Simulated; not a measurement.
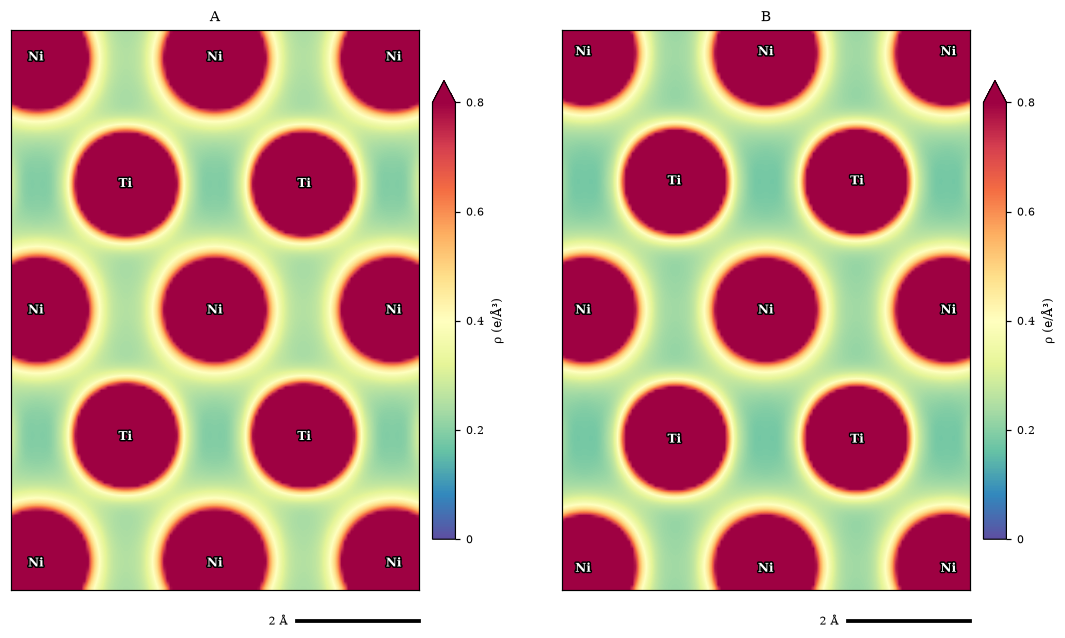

TiNi. The valence electron density of two cells that differ in size, on the (101) plane of each (indices in the axes of the calculation cell), at one length scale and on one colour scale: B has 13.3 Å³ an atom and A 12.5.

Theory: Kohn-Sham DFT of a periodic cell, PBEsol, built-in PAW.

The density is the valence pseudo-density of a PAW calculation; it isn't the true density close to the nuclei.

What does the compression do to the bonding and the properties?

From the larger cell to the smaller, the shortest Ti–Ni contact goes from 2.59 to 2.53 Å, and the density at its midpoint from 0.28 to 0.31 e/Å³; the pressure goes from −3.1 to 8 GPa.

Timing: of two timed runs behind this (PBEsol single point), the shorter needed 2 s of wall time and the longer 2.1 s, on 2 threads of Intel Xeon Platinum 8488C (Sapphire Rapids). Shared hosts; development build.
